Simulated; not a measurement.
**CuB16N16 (charge +1): nudged elastic band (part 2 of 3)**

The same run, continued: CuB16N16 (defect cell, 33 atoms in the cell, total charge +1); DFT PBE+D3(BJ), scalar-relativistic, plane waves, PAW, no spin polarisation; cutoff 420 eV, 2×2×2 k-mesh, Gaussian smearing of 0.02 eV. The structure derives from a Materials Project entry. It belongs to a series of runs on one base structure; here: climbing-image band for the jump of Cu by 1.91 A.

**Output, continued**
```
NEB image 1
Initial density: handed on by an earlier stage of this run
Initial wavefunctions: those handed on with the density
preconditioner: auto → Resta (q_TF=auto, 2.438 Å⁻¹)  ε∞=3.8  [insulator: Δε(μ)=4.063 eV  Ē_g=15.296 eV  σ=0.020 eV  W_gap=1.00  n_scr=74 (ndim 8)  ℏωp=25.8 eV  f_vac=0.009  D(μ)=0.00/eV (n_scr^D=0)  ε∞_Penn≈3.8]
SCF 8 converged in 6 iterations: F = -15313.673913 eV  dr2 = 7.80e-8
NEB image 2
preconditioner: auto → Resta (q_TF=auto, 2.438 Å⁻¹)  ε∞=3.8  [insulator: Δε(μ)=4.040 eV  Ē_g=15.294 eV  σ=0.020 eV  W_gap=1.00  n_scr=74 (ndim 8)  ℏωp=25.8 eV  f_vac=0.008  D(μ)=0.00/eV (n_scr^D=0)  ε∞_Penn≈3.8]
SCF 9 converged in 7 iterations: F = -15313.532730 eV  dr2 = 6.25e-8
NEB image 3
preconditioner: auto → Resta (q_TF=auto, 2.438 Å⁻¹)  ε∞=3.8  [insulator: Δε(μ)=4.159 eV  Ē_g=15.291 eV  σ=0.020 eV  W_gap=1.00  n_scr=74 (ndim 8)  ℏωp=25.8 eV  f_vac=0.007  D(μ)=0.00/eV (n_scr^D=0)  ε∞_Penn≈3.8]
SCF 10 converged in 9 iterations: F = -15313.450961 eV  dr2 = 8.48e-9
NEB image 4
SCF 11 converged in 7 iterations: F = -15313.533232 eV  dr2 = 6.19e-8
NEB image 5
preconditioner: auto → Resta (q_TF=auto, 2.438 Å⁻¹)  ε∞=3.8  [insulator: Δε(μ)=4.064 eV  Ē_g=15.296 eV  σ=0.020 eV  W_gap=1.00  n_scr=74 (ndim 8)  ℏωp=25.8 eV  f_vac=0.008  D(μ)=0.00/eV (n_scr^D=0)  ε∞_Penn≈3.8]
SCF 12 converged in 6 iterations: F = -15313.674275 eV  dr2 = 7.79e-8
NEB iter   2: max|band force component| = 1.481e0 eV/Å  barrier→ = 0.2795 eV  barrier← = 0.2795 eV  Δτ_max = 0.0660 Å  (35 SCF iters)
[... from here on the SCF iterations and repeated set-up lines of each step are left out, up to the last step ...]
NEB image 1
SCF 13 converged in 7 iterations: F = -15313.694868 eV  dr2 = 1.94e-8
NEB image 2
SCF 14 converged in 8 iterations: F = -15313.601437 eV  dr2 = 2.98e-9
NEB image 3
SCF 15 converged in 8 iterations: F = -15313.538987 eV  dr2 = 3.65e-9
NEB image 4
SCF 16 converged in 8 iterations: F = -15313.601875 eV  dr2 = 2.97e-9
NEB image 5
SCF 17 converged in 7 iterations: F = -15313.695176 eV  dr2 = 1.92e-8
NEB iter   3: max|band force component| = 3.488e-1 eV/Å  barrier→ = 0.1915 eV  barrier← = 0.1915 eV  CI = image 3  Δτ_max = 0.0224 Å  (38 SCF iters)
NEB image 1
SCF 18 converged in 6 iterations: F = -15313.696884 eV  dr2 = 4.31e-8
NEB image 2
SCF 19 converged in 7 iterations: F = -15313.608709 eV  dr2 = 4.00e-9
NEB image 3
SCF 20 converged in 7 iterations: F = -15313.550683 eV  dr2 = 1.37e-8
NEB image 4
SCF 21 converged in 7 iterations: F = -15313.608969 eV  dr2 = 5.94e-9
NEB image 5
SCF 22 converged in 6 iterations: F = -15313.697126 eV  dr2 = 4.37e-8
NEB iter   4: max|band force component| = 9.688e-2 eV/Å  barrier→ = 0.1798 eV  barrier← = 0.1798 eV  CI = image 3  Δτ_max = 0.0122 Å  (33 SCF iters)
NEB image 1
SCF 23 converged in 6 iterations: F = -15313.697386 eV  dr2 = 1.13e-8
NEB image 2
SCF 24 converged in 6 iterations: F = -15313.610166 eV  dr2 = 1.93e-8
NEB image 3
SCF 25 converged in 6 iterations: F = -15313.553513 eV  dr2 = 3.69e-8
NEB image 4
SCF 26 converged in 6 iterations: F = -15313.610440 eV  dr2 = 1.97e-8
NEB image 5
SCF 27 converged in 6 iterations: F = -15313.697626 eV  dr2 = 7.72e-9
NEB iter   5: max|band force component| = 8.335e-2 eV/Å  barrier→ = 0.1770 eV  barrier← = 0.1770 eV  CI = image 3  Δτ_max = 0.0335 Å  (30 SCF iters)
NEB image 1
SCF 28 converged in 6 iterations: F = -15313.697660 eV  dr2 = 1.90e-8
NEB image 2
SCF 29 converged in 6 iterations: F = -15313.611098 eV  dr2 = 1.66e-8
NEB image 3
SCF 30 converged in 6 iterations: F = -15313.556251 eV  dr2 = 5.13e-8
NEB image 4
SCF 31 converged in 6 iterations: F = -15313.611190 eV  dr2 = 1.52e-8
NEB image 5
SCF 32 converged in 6 iterations: F = -15313.697812 eV  dr2 = 1.81e-8
NEB iter   6: max|band force component| = 6.630e-2 eV/Å  barrier→ = 0.1742 eV  barrier← = 0.1742 eV  CI = image 3  Δτ_max = 0.0774 Å  (30 SCF iters)
NEB image 1
SCF 33 converged in 7 iterations: F = -15313.697877 eV  dr2 = 9.58e-9
NEB image 2
SCF 34 converged in 7 iterations: F = -15313.614502 eV  dr2 = 7.86e-9
NEB image 3
SCF 35 converged in 7 iterations: F = -15313.559626 eV  dr2 = 2.72e-8
NEB image 4
SCF 36 converged in 7 iterations: F = -15313.614591 eV  dr2 = 7.54e-9
NEB image 5
SCF 37 converged in 7 iterations: F = -15313.697996 eV  dr2 = 1.58e-8
NEB iter   7: max|band force component| = 4.245e-2 eV/Å  barrier→ = 0.1709 eV  barrier← = 0.1709 eV  CI = image 3  Δτ_max = 0.0368 Å  (35 SCF iters)
NEB image 3
iter 1 solved again at ethr=9.37e-6 eV; its pass at ethr=3.10e-3 eV (dr2=1.37e-2 eV) is discarded
SCF iter   1: F=—  HF=-15313.566580 eV  |F-HF|=—  |Δ(HF+E_count)|=         —  Δρ=2.49e-3  dr2=1.40e-2  ethr=9.37e-6  ⟨swp⟩=4.5  Hψ=1764  notcnv=0
preconditioner: auto → Resta (q_TF=auto, 2.438 Å⁻¹)  ε∞=3.9  [insulator: Δε(μ)=4.111 eV  Ē_g=15.245 eV  σ=0.020 eV  W_gap=1.00  n_scr=74 (ndim 8)  ℏωp=25.8 eV  f_vac=0.008  D(μ)=0.00/eV (n_scr^D=0)  ε∞_Penn≈3.9]
SCF iter   2: F=—  HF=-15313.562069 eV  |F-HF|=—  |Δ(HF+E_count)|=   4.51e-3  Δρ=1.25e-3  dr2=3.27e-3  ethr=9.37e-6  ⟨swp⟩=2.0  Hψ=834  notcnv=0
SCF iter   3: F=—  HF=-15313.560889 eV  |F-HF|=—  |Δ(HF+E_count)|=   1.18e-3  Δρ=9.76e-5  dr2=1.56e-5  ethr=2.24e-6  ⟨swp⟩=2.0  Hψ=834  notcnv=0
SCF iter   4: F=—  HF=-15313.560734 eV  |F-HF|=—  |Δ(HF+E_count)|=   1.55e-4  Δρ=8.80e-5  dr2=1.31e-5  ethr=1.07e-8  ⟨swp⟩=2.0  Hψ=716  notcnv=0
SCF iter   5: F=—  HF=-15313.560731 eV  |F-HF|=—  |Δ(HF+E_count)|=   3.27e-6  Δρ=1.85e-5  dr2=1.00e-6  ethr=8.95e-9  ⟨swp⟩=2.0  Hψ=716  notcnv=0
SCF iter   6: F=-15313.560731 eV  HF=-15313.560731 eV  |F-HF|=3.20e-8  |Δ(HF+E_count)|=   2.35e-7  Δρ=4.01e-6  dr2=7.80e-8  ethr=6.85e-11  ⟨swp⟩=5.0  Hψ=1247  notcnv=0
SCF 38 converged in 6 iterations: F = -15313.560731 eV  dr2 = 7.80e-8
NEB image 1
NSCF: frozen V_eff on 4 k-points
NEB image 2
NSCF: frozen V_eff on 4 k-points
NEB image 4
NSCF: frozen V_eff on 4 k-points
NEB image 5
NSCF: frozen V_eff on 4 k-points
NEB image 3
NSCF: frozen V_eff on 4 k-points
the band table was solved once a step of the walk had ended and its energy, with any forces and stress, was formed, with the checks that follow a solve (1910 applications of the Hamiltonian). They found nothing against the state; the energy, forces and stress were not computed again (output.eigenvalues in the input reference)
NEB iter   8: max|band force component| = 4.998e-2 eV/Å  barrier→ = 0.1698 eV  barrier← = 0.1698 eV  CI = image 3  Δτ_max = 0.0000 Å  (6 SCF iters)
```

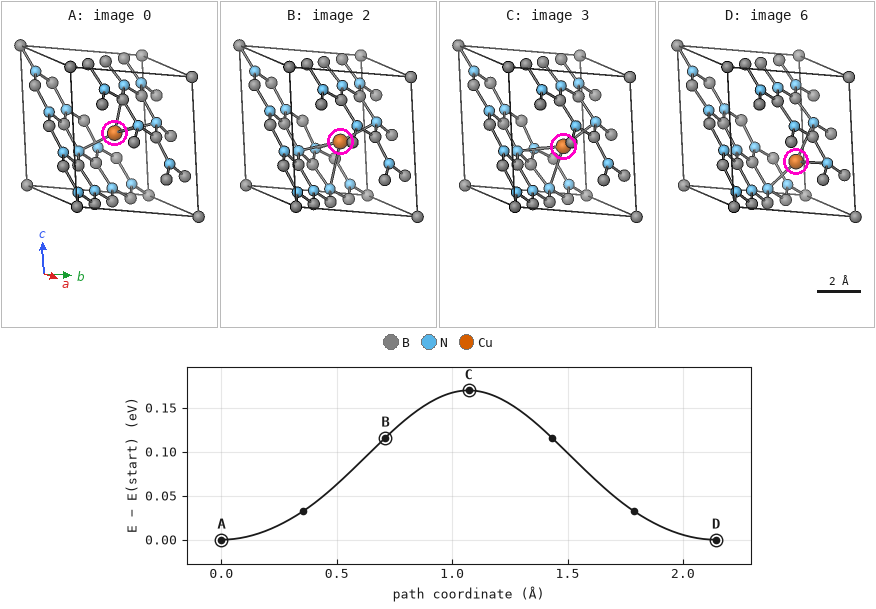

**Figure 1.** Images of the last band (counted from 0; ball-and-stick, simulation cell, seen slightly off an axis), with the moving atom and its periodic copies ringed, above the energy along the path; the line is a cubic interpolation that uses the forces. The highest image is number 3, 0.170 eV above the start and 0.170 eV above the end (the climbing image); start and end have the same energy. The path is 2.14 Å long, and Cu33 moves most (1.91 Å). The band converged in 8 iterations.

```
SCF converged after 6 iterations
Free energy (F): -15313.560731 eV
Harris-Foulkes:  -15313.560731 eV  (|F-HF|=3.20e-8)
Internal energy: -15313.560731 eV  (E = F + TS)
E sigma→0 (E₀):  -15313.560731 eV
Fermi energy:    7.940376 eV
--- Per-component energies (eV) ---
  E_band       = -731.217861
  E_kinetic    = 3220.132717
  E_local      = -11682.132238  (includes V_loc(G=0)·N_el)
  E_nonlocal   = 1324.769912
  E_hartree    = 4586.877608
  E_xc         = -1554.841990
  E_vxc        = -1933.141028  (∫ρ·V_xc dr)
  E_paw        = -4980.724184  (= ΣΔE_a)
  E_vpaw       = -834.601912  (= ΣTr[D̂ρ^β])
  E_aug_tail   = 0.001882  (compensation charges beyond the density's cutoff)
  E_ewald      = -6222.449832
  E_disp       = -5.194606  (pairwise vdW)
  E_smearing   = -0.000000  (= −TS)
  E_closure    = -0.000000  (closes the sum)
  E_deformation_potential = 14.630024  (in the stress; not in F)
  Σ components = -15313.560731   (vs F -15313.560731, Δ=0.00e0)
--- Forces (eV/Å), atoms counted from 1 ---
  atom   1  B      0.00115818     0.00334987     0.00113078
  atom   2  B     -0.00326846    -0.00634923    -0.01452118
  atom   3  B      0.00002020    -0.00002984     0.00650121
  atom   4  B      0.00228116    -0.00146819    -0.00039649
  atom   5  B     -0.00102108     0.00219625     0.00431547
  atom   6  B     -0.01611008     0.00925903     0.00645013
  atom   7  B      0.00386299     0.00597966    -0.01452828
  atom   8  B      0.00327500    -0.00186941     0.00715380
  atom   9  B      0.00423236     0.00044606    -0.00208103
  atom  10  B      0.00247364    -0.00125217    -0.00039683
  atom  11  B     -0.00230381    -0.00265620     0.00119173
  atom  12  B      0.00413360     0.00496321     0.00332390
  atom  13  B     -0.00223379    -0.00606041     0.00348389
  atom  14  B      0.00171623    -0.00387607    -0.00216982
  atom  15  B     -0.00239685    -0.00022689     0.00432468
  atom  16  B     -0.00115188     0.00065525     0.00304086
  atom  17  N     -0.00088770     0.00068567     0.00621057
  atom  18  N     -0.00629199    -0.00002166    -0.00119147
  atom  19  N     -0.00335005     0.00189374     0.01429755
  atom  20  N      0.00008368     0.00155595     0.00233249
  atom  21  N      0.00510183    -0.00562919    -0.00790378
  atom  22  N      0.00351483    -0.00208761     0.00919047
  atom  23  N     -0.00314698     0.00547784    -0.00115250
  atom  24  N      0.00059720    -0.00034308    -0.00654360
  atom  25  N      0.00179230     0.00208626    -0.00042107
  atom  26  N     -0.00125850    -0.00085714     0.00245412
  atom  27  N     -0.00101214     0.00050308     0.00629167
  atom  28  N     -0.00133112    -0.00183083    -0.00368416
  atom  29  N      0.00092468     0.00207773    -0.00363708
  atom  30  N     -0.00089634    -0.00259219    -0.00041044
  atom  31  N      0.00740495    -0.00163826    -0.00784503
  atom  32  N     -0.00199917     0.00116628     0.01355318
  atom  33  Cu     0.00614501    -0.00353986    -0.02832602
  max |Σ_I F_I| component: 5.79e-5 eV/Å
--- Band table (eV) ---
  k-point 0: bands = ["-105.0263", "-62.6357", "-62.4001", "-62.2963", "-12.0826", "-11.3203", "-10.9369", "-10.9230", "-10.7962", "-10.6662", "-10.6577", "-9.3429", "-9.2052", "-9.1339", "-9.0036", "-8.9720", "-8.9422", "-8.8876", "-8.8209", "-8.8092", "-3.3120", "-3.2578", "-3.2351", "-2.0802", "-2.0089", "-1.9977", "-1.9154", "-1.9095", "-1.8901", "-0.3814", "-0.3020", "-0.2971", "-0.1918", "-0.1528", "-0.1390", "0.0210", "0.3232", "0.4506", "0.4772", "0.5546", "0.5780", "0.6207", "0.6789", "1.1220", "1.1541", "1.5182", "1.5223", "1.5452", "2.4626", "2.6132", "2.6205", "2.6564", "2.6823", "2.6976", "2.7632", "2.8062", "2.8203", "3.5118", "3.7369", "3.9281", "4.2199", "4.3068", "4.3483", "4.3942", "4.5089", "4.6152", "4.6754", "4.6776", "5.1141", "5.1707", "5.3163", "5.5104", "5.6719", "10.1715", "10.3879", "10.4872", "10.7858", "11.0537", "11.2183", "11.2467", "11.3242", "11.4299", "11.4555", "12.5723", "12.5912", "13.4351", "13.9436", "14.1135", "14.1369", "14.8237", "15.0972", "15.1270", "15.2952", "15.3408", "15.4509", "16.0438", "16.1892", "16.2030", "16.4534", "16.5971", "16.7144", "17.0622", "17.0783", "17.2722", "17.2740", "17.3398"]
  k-point 1: bands = ["-105.0263", "-62.6357", "-62.4001", "-62.2963", "-11.9436", "-11.6530", "-11.2112", "-11.0724", "-10.3610", "-10.1370", "-10.0533", "-9.9169", "-9.6674", "-9.6349", "-9.1113", "-9.0880", "-8.9293", "-8.8396", "-8.4737", "-8.4102", "-2.9350", "-2.8513", "-2.6848", "-2.6566", "-2.5885", "-2.4686", "-2.1264", "-1.9115", "-1.0384", "-0.9775", "-0.8494", "-0.8219", "-0.7513", "-0.7393", "-0.3838", "0.6811", "0.7181", "0.7884", "0.8377", "0.9315", "1.2788", "1.3883", "1.4131", "1.4709", "1.5083", "1.5163", "1.6323", "1.6824", "1.8033", "1.9196", "2.0542", "2.2812", "2.6087", "2.7301", "2.9380", "3.0684", "3.1906", "3.2995", "3.5030", "3.6585", "3.7403", "3.8383", "3.9415", "4.0119", "4.5014", "4.7121", "4.8932", "4.9844", "5.2021", "5.2870", "5.4533", "5.6676", "5.8730", "9.9996", "10.2211", "10.5403", "10.5833", "10.6910", "11.1415", "11.2464", "11.2905", "12.1914", "12.5815", "12.7966", "12.9763", "13.0798", "13.2443", "13.6233", "14.1458", "14.5610", "15.2642", "15.4285", "15.5664", "15.7385", "15.8773", "16.3551", "16.5616", "16.6761", "16.7292", "16.7783", "16.8628", "17.0191", "17.1373", "17.1919", "17.3327", "17.3671"]
  k-point 2: bands = ["-105.0263", "-62.6357", "-62.4001", "-62.2963", "-11.9436", "-11.6530", "-11.2112", "-11.0724", "-10.3610", "-10.1370", "-10.0533", "-9.9169", "-9.6674", "-9.6349", "-9.1113", "-9.0880", "-8.9293", "-8.8396", "-8.4737", "-8.4102", "-2.9350", "-2.8513", "-2.6848", "-2.6566", "-2.5885", "-2.4686", "-2.1264", "-1.9115", "-1.0384", "-0.9775", "-0.8494", "-0.8219", "-0.7513", "-0.7393", "-0.3838", "0.6811", "0.7181", "0.7884", "0.8377", "0.9315", "1.2788", "1.3883", "1.4131", "1.4709", "1.5083", "1.5163", "1.6323", "1.6824", "1.8033", "1.9196", "2.0542", "2.2812", "2.6087", "2.7301", "2.9380", "3.0684", "3.1906", "3.2995", "3.5030", "3.6585", "3.7403", "3.8382", "3.9415", "4.0119", "4.5014", "4.7121", "4.8932", "4.9844", "5.2021", "5.2870", "5.4533", "5.6676", "5.8730", "9.9996", "10.2211", "10.5404", "10.5833", "10.6910", "11.1415", "11.2464", "11.2905", "12.1914", "12.5815", "12.7966", "12.9763", "13.0798", "13.2443", "13.6233", "14.1458", "14.5610", "15.2642", "15.4286", "15.5664", "15.7385", "15.8773", "16.3551", "16.5616", "16.6761", "16.7292", "16.7783", "16.8628", "17.0191", "17.1373", "17.1919", "17.3327", "17.3671"]
```

A run of the PBE+D3(BJ) path search behind this (33 atoms in its input) needed 1.8 min of wall time on 4 threads of AMD EPYC 9R14 (Zen 4), with a peak memory of 1.6 GiB. Launch command: `dft run input.yaml --threads 4 --pin off --max-ram 8192MiB --backend cpu --events-out ev --progress --plain --runs-dir out`. The host was shared, so the time is rough. The program was a development build.
